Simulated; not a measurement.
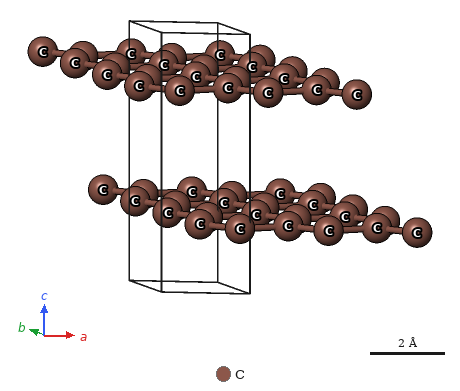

A crystal of C (set up in Cmme), before the relaxation. Style: ball-and-stick. Shown: the cell of the calculation, repeated 3 × 4 × 1 with one cell outlined, slightly off an axis.

Case: relaxed functional: r2SCAN.

These are results of DFT r2SCAN, scalar-relativistic, plane waves, PAW, not measurements.

Input file:
```yaml
crystal:
  lattice:
    - [1.22804797, -2.12706182, 0.0]
    - [1.22804797, 2.12706182, 0.0]
    - [0.0, 0.0, 7.17326776]
  atoms:
    - { symbol: C, position: [0.08337946, 0.91662054, 0.7531376] }
    - { symbol: C, position: [0.58337946, 0.41662054, 0.2468624] }
    - { symbol: C, position: [0.91662054, 0.08337946, 0.2468624] }
    - { symbol: C, position: [0.41662054, 0.58337946, 0.7531376] }
basis:
  ecutwfc: 500
kpoints:
  mp_grid: { grid: [18, 18, 6] }
hamiltonian:
  xc: r2scan
scf:
  occupations: { method: gaussian, width: 0.1 }
output:
  forces: true
  stress: true
  eigenvalues: true
relax:
  adjacent_minimum: "off"
  f_tol: 0.01
  max_steps: 60
  cell: { stress_tol: 0.05 }
```

Launched with:
```bash
dft run input.yaml --threads 1 --pin off --max-ram 2560MiB --backend cpu --events-out ev --progress --plain --runs-dir out
```

Where does the relaxation end?

Answer. The largest moves relative to the cell, 0.023 Å, are those of C1, C2, C3 and C4. C1 goes along −c. The drawn cell changes as follows: a = b unchanged at 2.456 Å, c 7.173 → 7.118 Å (−0.8 %); the volume changes by −0.8 %. The space group (tolerance 0.01 Å) goes from Cmme (No. 67) to Fmmm (No. 69). After 3 accepted moves (5 points after the start) the energy has fallen by 0.1 meV per atom. The largest force component goes from 0.022 to 0.0053 eV/Å. Pressure: −0.12 GPa at the start and −0.01 GPa at the end. The line search rejected the trial step at point 1 of the run, counted from 0. At 1 point the geometry stayed and the basis and grid were re-selected for the new cell (energy shift of less than 0.05 meV per atom at most each time).

History of the run:

```tsv
step	E − E(0), meV/atom	largest force component, eV/Å	pressure, GPa	volume, Å³/atom	note
0	0.00	0.0222	-0.12	9.369	
1	0.22	0.0148	-0.04	9.341	rejected
2	-0.11	0.0079	-0.05	9.338	
3	-0.14	0.0132	-0.23	9.299	
4	-0.14	0.0053	-0.01	9.295	
5	-0.13	0.0053	-0.01	9.295	same geometry, new basis
```

Limits of the set-up: without a dispersion correction the spacing of layers or molecules that only dispersion holds together is unreliable.

Time and hardware: the r2SCAN cell relaxation behind this (4 atoms in its input) took 80 s (wall time) on one thread of virtual AMD Turin (Zen 5), with a peak memory of 0.61 GiB. The host was shared, and the program was a development build.
